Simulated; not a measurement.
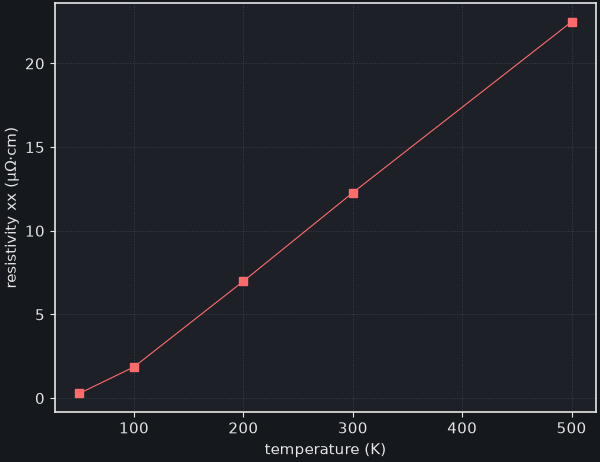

The plot gives the computed resistivity xx against temperature.

Calculation: plane-wave density functional theory, PAW datasets, Methfessel-Paxton smearing 0.2 eV: resistivity and Hall coefficient from the Boltzmann equation with scattering by harmonic phonons alone, displaced supercell. Level: PBEsol, no spin polarisation.

Question: For which of these solids was it computed?
A. NbMoW, Fmm2 (No. 42), 16.1 Å³/atom
B. Si₂W, I4/mmm (No. 139), 13.4 Å³/atom
C. YAs, Fm-3m (No. 225), 23.7 Å³/atom

Answer: B, Si₂W: resistivity xx from 0.3 μΩ·cm to 22.5 μΩ·cm. The others give: NbMoW, resistivity xx from 0.078 μΩ·cm to 7.127 μΩ·cm; YAs, resistivity xx from 0.6 μΩ·cm to 34.9 μΩ·cm.

For NbMoW, limits of the calculation: no spin-orbit coupling, which matters for these elements; not converged in the fine mesh; small supercell, couplings not converged in it.

For Si₂W, limits of the calculation: no spin-orbit coupling, which matters for these elements; not converged in the fine mesh; small supercell, couplings not converged in it.

For YAs, limits of the calculation: not converged in the fine mesh; small supercell, couplings not converged in it.

Cost: 3 timed runs behind this (PBEsol phonon) took 14 s to 29 min of wall time each, on 8 threads of various AMD EPYC and Intel Xeon processors. Launch command: `dft run input.yaml --threads 8 --pin off --max-ram 15360MiB --backend cpu --events-out ev --progress --plain --runs-dir out`. The hosts were shared, and the program was a development build.
